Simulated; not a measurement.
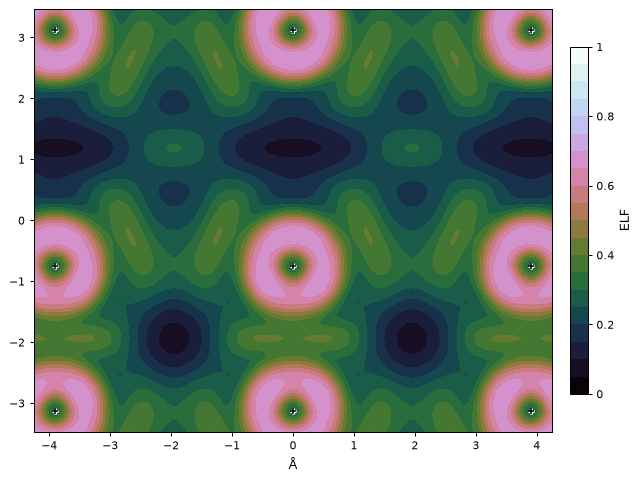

The electron localisation function on a plane through atoms (crosses mark nuclei in the plane).

Computed with an electronic-structure code, DFT LDA, scalar-relativistic, plane waves, PAW.

Candidates:
A. Si, a = 3.80 Å, b = 3.80 Å, c = 6.29 Å, α = 90.00°, β = 90.00°, γ = 120.00°. Space group P6₃/mmc; a cell that goes back to a database of computed crystals (as listed there, or changed since), not necessarily the ambient phase.
B. Ir, a = 3.90 Å, b = 3.90 Å, c = 6.25 Å, α = 90.00°, β = 90.00°, γ = 120.00°. Space group P6₃/mmc; computed without spin polarisation.

Q: Which system is this?

A: Candidate B: Ir on the (010) plane of the conventional cell, which holds Ir. Ir–Ir (2.37 Å): the ELF is about 0.40 at the midpoint.

Of two timed runs behind this (LDA cell relaxation), the shorter needed 22 s of wall time and the longer 36 s, on one thread of AMD EPYC 9R45 (Zen 5) or Arm Neoverse N1. Shared hosts; development build.
